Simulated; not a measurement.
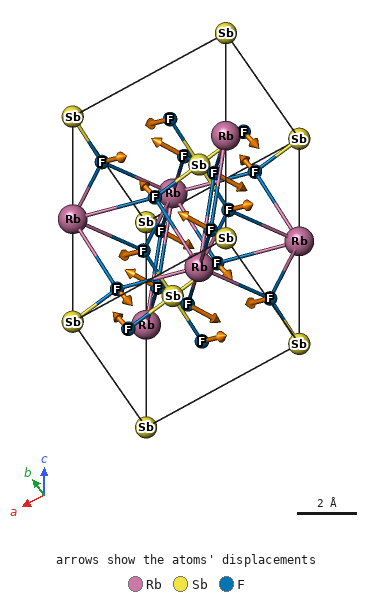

One vibrational mode of crystalline RbSbF6 at the zone centre. The orange arrows are the displacements of the atoms (eigenvector over the root of the mass), of arbitrary overall length and sign. A ball-and-stick model of the conventional cell (3 times the calculation's cell), seen from a free direction. Lengths and directions refer to the drawn axes.

Computed with DFT PBE, scalar-relativistic, plane waves, PAW. Set-up: plane-wave cutoff 420 eV; k-point mesh 6 × 6 × 6; occupations gaussian; smearing width 0.05 eV; no spin polarisation.

Frequencies are those without the non-analytic (LO–TO) term.

### Give the symmetry, activity and frequency of this mode.

This is the E_g mode (doubly degenerate; one member of the set is drawn) at 262 cm⁻¹, optical level 9 of 14, counted from below, Raman-active by symmetry. The Rb and Sb atoms stay at rest; atoms of one kind move against one another, with no net shift of their sublattice; it mainly bends the F–Rb, F–Sb bonds.

Timing: the PBE phonon run behind this needed 4.2 min of wall time on 2 threads of AMD EPYC 7R43 (Zen 3), with a peak memory of 0.84 GiB. Command: `dft run input.yaml --threads 2 --pin off --max-ram 5120MiB --backend cpu --events-out ev --progress --plain --runs-dir out`. The host was shared with other jobs. The program was a development build.
